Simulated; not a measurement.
The coordinates of a crystal:

```
Ti Al
1.0
     2.92474    0.00000    0.00000
     0.00000    2.92474    0.00000
     0.00000    0.00000    2.92474
Ti Al
1 1
Direct
  0.00000 0.00000 0.00000
  0.50000 0.50000 0.50000
```

**Say what kind of structure these coordinates give.**

The material is TiAl. The structure has Pm-3m (No. 221) symmetry and a primitive cubic lattice. In terms of structure types, this is caesium chloride (CsCl, B2) type. The cell holds 2 atoms (1 Ti, 1 Al), Z = 1. Each Ti atom is coordinated by eight Al in a cubic arrangement at 2.53 Å. The Al atoms are each bonded to eight Ti in a cubic arrangement at 2.53 Å. Some metal-metal contacts may not be counted. The bonds build a three-dimensional framework.

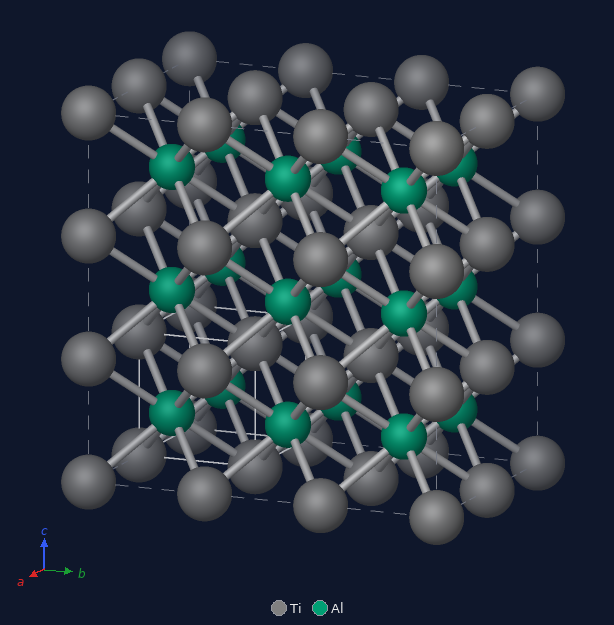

View slightly off an axis, drawn as a ball-and-stick model. Solid lines give the conventional unit cell, repeated here 2×3×3 times. Colours: titanium grey, aluminium teal.

The model was built from a structure listed in the Materials Project. The cell was then strained or its atoms displaced on purpose. It was run through an electronic-structure code as a DFT input.

At this level of theory the cell isn't at rest (compressed, at 47 GPa), so its distances can differ from those at equilibrium, the more so the softer the solid.

Time and hardware: the PBE single point behind this (2 atoms in its input) needed 1.7 s of wall time on one thread (processor not recorded). The program was a development build.
